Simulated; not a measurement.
SrTiO3: geometry relaxation (part 2 of 2)

SrTiO3 (Pm-3m, 5 atoms in the cell); DFT PBE, scalar-relativistic, plane waves, PAW, no spin polarisation; cutoff 420 eV, 8×8×8 k-mesh, Gaussian smearing of 0.02 eV. The structure derives from a Materials Project entry.

Geometry of the input (Å; fractional positions):
```
3.9127  0.0000  0.0000
0.0000  3.9127  0.0000
0.0000  0.0000  3.9127
Sr 0.0000  0.0000  0.0000
Ti 0.5000  0.5000  0.5000
O  0.5000  0.0000  0.5000
O  0.5000  0.5000  0.0000
O  0.0000  0.5000  0.5000
```

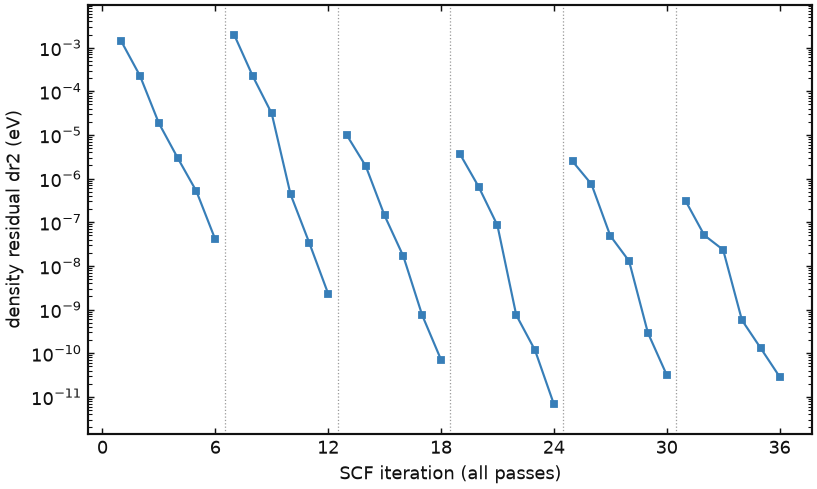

Fig. 1: Convergence of the self-consistent field: density residual dr2 against the SCF iteration. The dotted lines part the SCF passes of the relaxation: geometry steps, rejected trials and re-solves on a re-selected basis. The 6 passes take 6 iterations each, 36 in all.

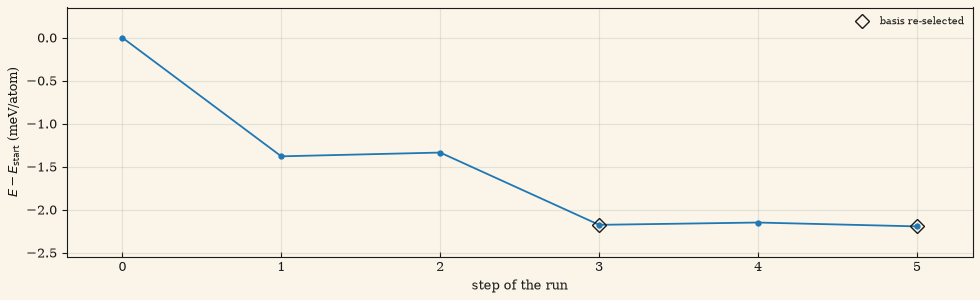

Fig. 2: Progress of the relaxation, step by step (the first geometry is step 0 here and step 1 in the log).

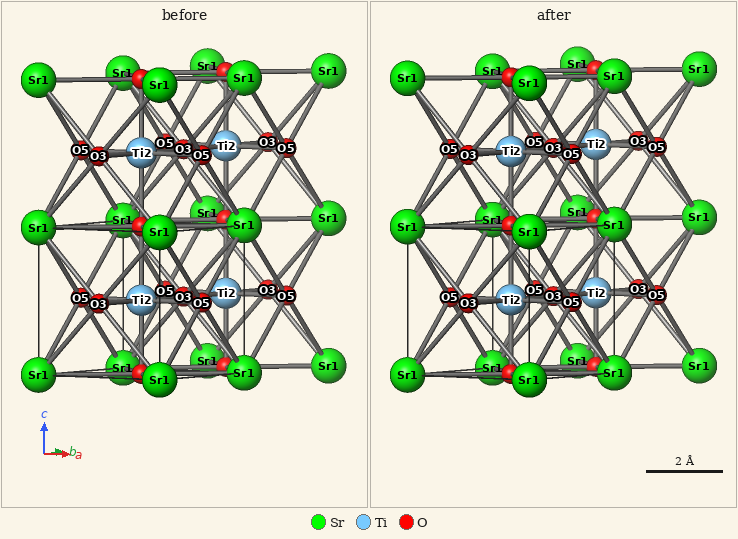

Fig. 3: Before (left) and after (right) the relaxation, at one scale (ball-and-stick view of the cell of the calculation, repeated 1 × 2 × 2, seen at an oblique angle). No atom moves by more than 0.005 Å relative to the cell. The volume changes by +1.8 %, with a = b = c 3.913 → 3.936 Å (+0.6 %). Among the contacts that change: Sr1–O3 2.767 → 2.783 Å, Ti2–O3 1.956 → 1.968 Å. The space group stays Pm-3m (No. 221). The energy falls by 2.1 meV per atom in 3 geometry steps. All forces vanish by symmetry, so only the cell relaxes. Pressure: 3.22 GPa at the start and 0.01 GPa at the end. The energy change given includes the shifts at the re-selections in mid-walk, which come without any move. A last SCF at the same geometry on a re-selected plane-wave basis shifts the energy by next to nothing (0.0 meV per atom). (Atoms are counted from 1 in the order of the input.)

```
basis re-selected at this cell: Δ(F+E_penalty+E_count) = -2.242e-4 eV, ΔP = +0.002 GPa vs the last step (what re-selecting the basis moved, of the pressure what is left beyond the Pulay correction that the steps carried, after the strain that the cell walked since its last selection, with what the two solves' SCF thresholds leave and, on support functions, any second-order correction that the steps lacked; it is no measure of the basis error at this ecutwfc). This SCF's stress stands 5.54e-3 GPa from its target on what of the cell is left free (relax.cell.stress_tol is 5.00e-2 GPa) and its largest allowed force component is 2.77e-29 eV/Å (relax.f_tol is 5.00e-3 eV/Å): within both
SCF converged after 6 iterations
Free energy (F): -7754.487481 eV
Harris-Foulkes:  -7754.487481 eV  (|F-HF|=1.46e-11)
Internal energy: -7754.487481 eV  (E = F + TS)
E sigma→0 (E₀):  -7754.487481 eV
Fermi energy:    10.580069 eV
--- Per-component energies (eV) ---
  E_band       = -218.261444
  E_kinetic    = 1045.753907
  E_local      = -2414.606863  (includes V_loc(G=0)·N_el)
  E_nonlocal   = 347.835205
  E_hartree    = 844.078712
  E_xc         = -495.951550
  E_vxc        = -571.538473  (∫ρ·V_xc dr)
  E_paw        = -4213.382031  (= ΣΔE_a)
  E_vpaw       = -313.870038  (= ΣTr[D̂ρ^β])
  E_aug_tail   = 0.007474  (compensation charges beyond the density's cutoff)
  E_ewald      = -2868.222336
  E_smearing   = -0.000000  (= −TS)
  E_closure    = -0.000000  (closes the sum)
  Σ components = -7754.487481   (vs F -7754.487481, Δ=0.00e0)
--- Forces (eV/Å), atoms counted from 1 ---
  atom   1  Sr     0.00000000     0.00000000    -0.00000000
  atom   2  Ti     0.00000000     0.00000000     0.00000000
  atom   3  O     -0.00000000     0.00000000    -0.00000000
  atom   4  O      0.00000000    -0.00000000    -0.00000000
  atom   5  O     -0.00000000    -0.00000000     0.00000000
  max |Σ_I F_I| component: 4.21e-29 eV/Å
--- Stress (GPa, compression-positive) ---
        0.005541       0.000000       0.000000
        0.000000       0.005541      -0.000000
        0.000000      -0.000000       0.005541
  P = ⅓ Tr σ = 0.0055 GPa (0.055 kbar)
--- Band table (eV; the first three rows and the last of 35) ---
  k-point 0: bands = ["-46.8336", "-23.1298", "-23.0787", "-23.0787", "-23.0787", "-7.6714", "-6.7087", "-6.7087", "-5.1173", "-5.1173", "-5.1173", "6.8672", "6.8672", "6.8672", "8.5273", "8.5273", "8.5273", "9.3006", "9.3006", "9.3006", "11.5010", "11.5010", "11.5010", "13.8371", "13.8371"]
  k-point 1: bands = ["-46.8334", "-23.1513", "-23.0783", "-23.0783", "-23.0633", "-7.6756", "-6.7159", "-6.7034", "-5.1110", "-5.1110", "-5.0178", "6.6696", "6.8598", "6.8598", "8.3318", "8.3318", "8.3975", "8.8398", "9.2057", "9.2057", "11.5228", "11.8366", "11.8366", "13.8393", "14.2896"]
  k-point 2: bands = ["-46.8330", "-23.1876", "-23.0774", "-23.0774", "-23.0417", "-7.7316", "-6.6905", "-6.6479", "-5.0958", "-5.0958", "-4.8099", "6.1736", "6.8484", "6.8484", "7.9084", "7.9084", "8.0206", "8.1124", "9.0666", "9.0666", "11.5766", "12.5153", "12.5153", "13.8432", "15.1032"]
  k-point 34: bands = ["-46.8302", "-23.1360", "-23.1360", "-23.1360", "-23.0755", "-6.3862", "-6.3862", "-6.3862", "-5.3593", "-5.3593", "-5.3593", "5.0880", "5.5861", "5.5861", "6.0057", "6.0057", "6.0057", "9.6592", "9.6592", "9.6592", "13.9970", "13.9970", "13.9970", "16.5426", "16.5426"]
--- Relaxed structure (4 steps of the walk, 4 accepted, 2 SCFs on fresh bases) ---
  F+E_penalty+E_count = -7754.48748118 eV   max|allowed force component| = 2.766e-29 eV/Å   (the final SCF, on the basis selected at the relaxed cell)
  cell:  # Å, volume = 60.9965 Å³
    - [3.9364226085345937, 3.049389078613123e-34, 6.419766481290785e-35]
    - [2.407412430484045e-34, 3.9364226085345937, 3.209883240645393e-35]
    - [6.419766481290785e-35, 3.209883240645393e-35, 3.9364226085345937]
  atoms:
    - { symbol: Sr, position: [9.32535906801843e-37, -2.563672595098013e-38, 2.5636725956762605e-38] }
    - { symbol: Ti, position: [0.5000000000000001, 0.5000000000000001, 0.5000000000000001] }
    - { symbol: O, position: [0.5000000000000001, 1.0254690386175454e-37, 0.5000000000000001] }
    - { symbol: O, position: [0.5000000000000001, 0.5000000000000001, -3.8455088931412495e-38] }
    - { symbol: O, position: [-5.896446972185495e-37, 0.5000000000000001, 0.5000000000000001] }
```

**Trajectory as extended XYZ (Å, eV, eV/Å), 6 frames, from step=1 to step=6**
```
5
Lattice="3.9127 0.0000 0.0000 0.0000 3.9127 0.0000 0.0000 0.0000 3.9127" Properties=species:S:1:pos:R:3:forces:R:3 step=1 energy=-7754.47651 pressure_GPa=3.22
Sr    0.0000    0.0000    0.0000    0.0000   0.0000   0.0000
Ti    1.9564    1.9564    1.9564    0.0000   0.0000   0.0000
O     1.9564    0.0000    1.9564    0.0000   0.0000   0.0000
O     1.9564    1.9564    0.0000    0.0000   0.0000   0.0000
O     0.0000    1.9564    1.9564    0.0000   0.0000   0.0000
5
Lattice="3.9338 0.0000 0.0000 0.0000 3.9338 0.0000 0.0000 0.0000 3.9338" Properties=species:S:1:pos:R:3:forces:R:3 step=2 energy=-7754.48341 pressure_GPa=0.23
Sr    0.0000    0.0000    0.0000    0.0000   0.0000   0.0000
Ti    1.9669    1.9669    1.9669    0.0000   0.0000   0.0000
O     1.9669    0.0000    1.9669    0.0000   0.0000   0.0000
O     1.9669    1.9669    0.0000    0.0000   0.0000   0.0000
O     0.0000    1.9669    1.9669    0.0000   0.0000   0.0000
5
Lattice="3.9355 0.0000 0.0000 0.0000 3.9355 0.0000 0.0000 0.0000 3.9355" Properties=species:S:1:pos:R:3:forces:R:3 step=3 energy=-7754.48319 pressure_GPa=0.01
Sr    0.0000    0.0000    0.0000    0.0000   0.0000   0.0000
Ti    1.9678    1.9678    1.9678    0.0000   0.0000   0.0000
O     1.9678    0.0000    1.9678    0.0000   0.0000   0.0000
O     1.9678    1.9678    0.0000    0.0000   0.0000   0.0000
O     0.0000    1.9678    1.9678    0.0000   0.0000   0.0000
5
Lattice="3.9355 0.0000 0.0000 0.0000 3.9355 0.0000 0.0000 0.0000 3.9355" Properties=species:S:1:pos:R:3:forces:R:3 step=4 energy=-7754.48739 pressure_GPa=0.12
Sr    0.0000    0.0000    0.0000    0.0000   0.0000   0.0000
Ti    1.9678    1.9678    1.9678    0.0000   0.0000   0.0000
O     1.9678    0.0000    1.9678    0.0000   0.0000   0.0000
O     1.9678    1.9678    0.0000    0.0000   0.0000   0.0000
O     0.0000    1.9678    1.9678    0.0000   0.0000   0.0000
5
Lattice="3.9364 0.0000 0.0000 0.0000 3.9364 0.0000 0.0000 0.0000 3.9364" Properties=species:S:1:pos:R:3:forces:R:3 step=5 energy=-7754.48726 pressure_GPa=0.00
Sr    0.0000    0.0000    0.0000    0.0000   0.0000   0.0000
Ti    1.9682    1.9682    1.9682    0.0000   0.0000   0.0000
O     1.9682    0.0000    1.9682    0.0000   0.0000   0.0000
O     1.9682    1.9682    0.0000    0.0000   0.0000   0.0000
O     0.0000    1.9682    1.9682    0.0000   0.0000   0.0000
5
Lattice="3.9364 0.0000 0.0000 0.0000 3.9364 0.0000 0.0000 0.0000 3.9364" Properties=species:S:1:pos:R:3:forces:R:3 step=6 energy=-7754.48748 pressure_GPa=0.01
Sr    0.0000    0.0000    0.0000    0.0000   0.0000   0.0000
Ti    1.9682    1.9682    1.9682    0.0000   0.0000   0.0000
O     1.9682    0.0000    1.9682    0.0000   0.0000   0.0000
O     1.9682    1.9682    0.0000    0.0000   0.0000   0.0000
O     0.0000    1.9682    1.9682    0.0000   0.0000   0.0000
```

**Results in brief**

```csv
quantity,value
outcome,converged
space group (tolerance 0.01 Å),Pm-3m (221)
electrons treated,40
free energy,−7754.4875 eV
Fermi energy,10.580 eV
gap on the k-point mesh,1.84 eV
pressure,0.01 GPa
final volume,61.00 Å³
largest force (length of the vector) at the end,under 0.001 eV/Å
final cell,"a = 3.936 Å, b = 3.936 Å, c = 3.936 Å, α = 90.00°, β = 90.00°, γ = 90.00°"
hardware,"4 threads of Intel Xeon (Sapphire Rapids), 192 GiB of memory available, shared host"
wall time,7.7 s (CPU time 26 s)
peak memory,0.45 GiB
```
